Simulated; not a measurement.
The structure in question:

```xyz
8
Lattice="3.8319 0.0000 0.0000 0.0000 6.6371 0.0000 -0.0951 0.0000 6.3418" Properties=species:S:1:pos:R:3 pbc="T T T"
Si    1.8232    1.1061    5.9417
Si    3.7867    2.2124    2.7708
Si    1.8660    1.1061    3.5710
Si   -0.0024    2.2124    0.4001
Si    3.7392    4.4247    5.9417
Si    1.8708    5.5309    2.7708
Si   -0.0500    4.4247    3.5710
Si    1.9136    5.5309    0.4001
```

Q: Summarise the structure in words.

A: The element is silicon. The lattice is base-centred monoclinic and the space group C2/c (No. 15). The cell holds eight atoms. The coordination shell of Si holds four Si in a tetrahedral arrangement at 2.35 to 2.37 Å. The bonds build a three-dimensional framework.

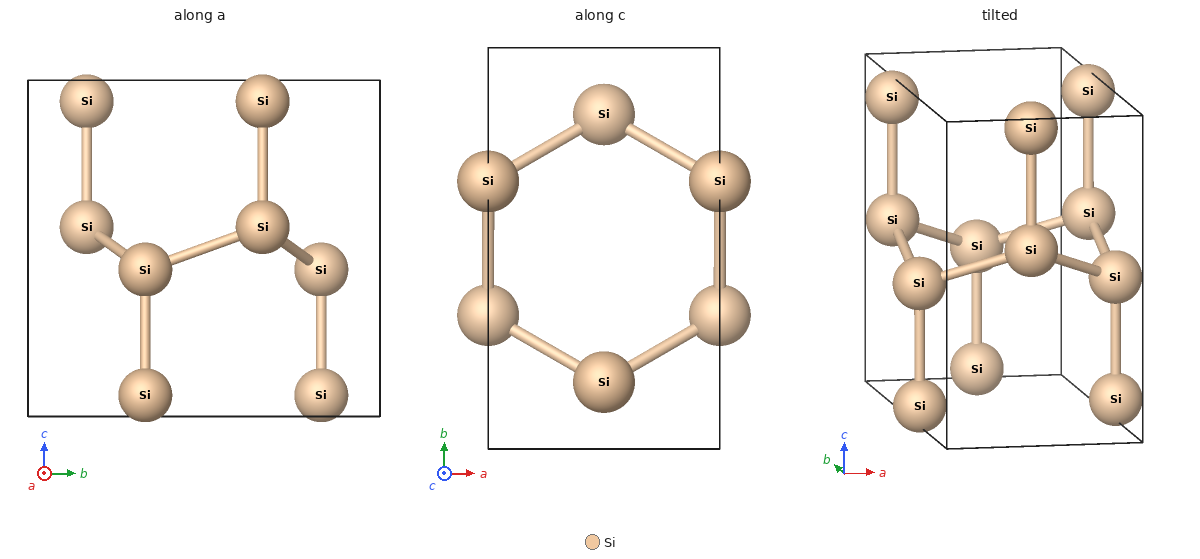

The structure above is drawn in ball-and-stick style and viewed along the a axis, along the c axis and slightly off an axis. One conventional unit cell is outlined, and atoms on its boundary appear in each equivalent place.

The initial geometry was a structure listed in the Materials Project. Later steps of the study changed the cell or its atoms. It went into a calculation with the program.

Timing: the run behind this (4 atoms in its input, 2 SCF iterations) took 75 s of wall time on one thread of AMD EPYC (Zen 3), with a peak memory of 0.65 GiB. The command was `dft run input.yaml --threads 1 --pin off --max-ram 2560MiB --backend cpu --events-out ev --progress --plain --runs-dir out`. The host was shared with other jobs. The program was a development build.
